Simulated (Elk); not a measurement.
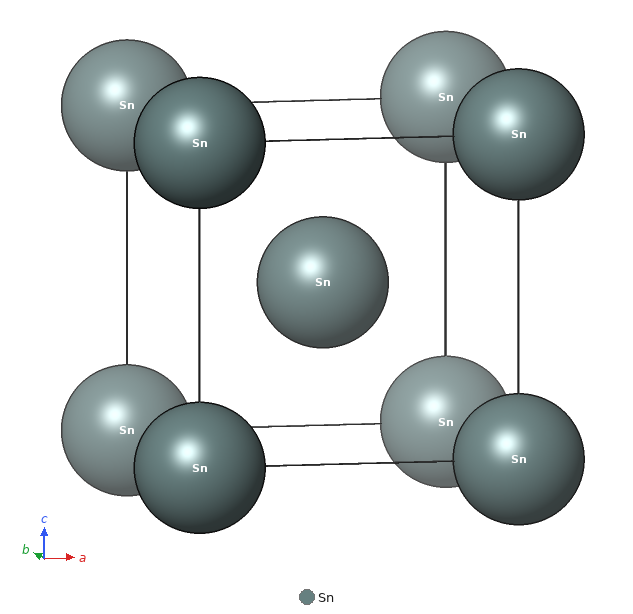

Structure drawing (spheres-only), viewed slightly off an axis. Lines trace the edges of the conventional unit cell.

Unit-cell dimensions: a = 3.789 Å, b = 3.789 Å, c = 3.789 Å, α = 90.00°, β = 90.00°, γ = 90.00°.

> Give the number of atoms in the outlined cell.

2 (tin), counting shared atoms by their share.

> What kind of lattice is this?

Body-centred cubic.

> Which space group describes the structure?

Im-3m (No. 229), with Sn on 2a.

> Which known structure type is this?

Body-centred cubic (W type).

The initial geometry was a structure listed in the Materials Project. Earlier steps of the study may have refined or changed the cell and positions. A calculation with Elk used it as input.

Cost: the Elk run behind this needed 28 s (wall time) on one thread of Arm Neoverse N1. Command: `OMP_NUM_THREADS=1 elk`. The host was shared with other jobs.
